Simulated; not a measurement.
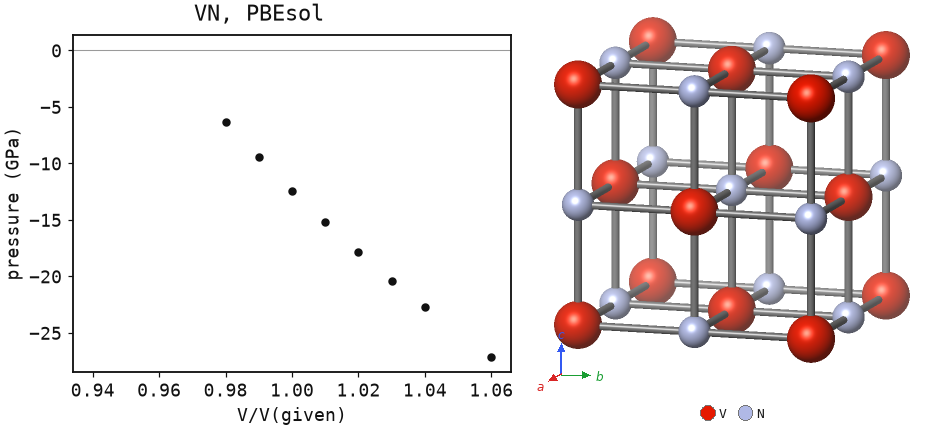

Plotted: pressure against V/V(given) for VN, space group Fm-3m (No. 225). The conventional cell is drawn beside the plot.

Starting cell:
```cif
data_structure
_symmetry_space_group_name_H-M 'P 1'
_symmetry_Int_Tables_number 1
_cell_length_a 2.9189
_cell_length_b 2.9189
_cell_length_c 2.9189
_cell_angle_alpha 60.000
_cell_angle_beta 60.000
_cell_angle_gamma 60.000
_cell_volume 17.59
loop_
_atom_site_label
_atom_site_type_symbol
_atom_site_fract_x
_atom_site_fract_y
_atom_site_fract_z
_atom_site_occupancy
V1 V 0.00000 0.00000 0.00000 1
N1 N 0.50000 0.50000 0.50000 1
```

Computed with an electronic-structure code: periodic Kohn-Sham DFT of a crystal at fixed atoms, scaled to the stated factor times the given cell; pressure positive in compression. Level: PBEsol, collinear spin. The state reached is without moments.

| setting | value |
| --- | --- |
| method | frozen-core PAW |
| relativity | scalar |
| k mesh | 14×14×14 |
| occupations | Fermi–Dirac |
| smearing width | 0.08 eV |
| wave cutoff | 420 eV |
| PAW set | soft_2 |

V(given) is 8.79 Å³/atom.

The points at V/V(given) 0.9400, 0.9405, 0.9600 and 0.9700 are left out of the plot. What values does the calculation give there?

```csv
V/V(given),pressure (GPa)
0.9400,8.0
0.9405,7.8
0.9600,0.4
0.9700,-3.1
```

Caveats: PAW files made with PBE.

Run times: 12 timed runs behind this (inputs of 2 atoms) took 3.2 to 11 s of wall time each (median 6.6 s), on one thread of various Arm Neoverse and Intel Xeon processors. Launch command: `dft run input.yaml --threads 1 --pin off --max-ram 3072MiB --backend cpu --events-out ev --progress --plain --runs-dir out`. The hosts were shared, and the program was a development build.
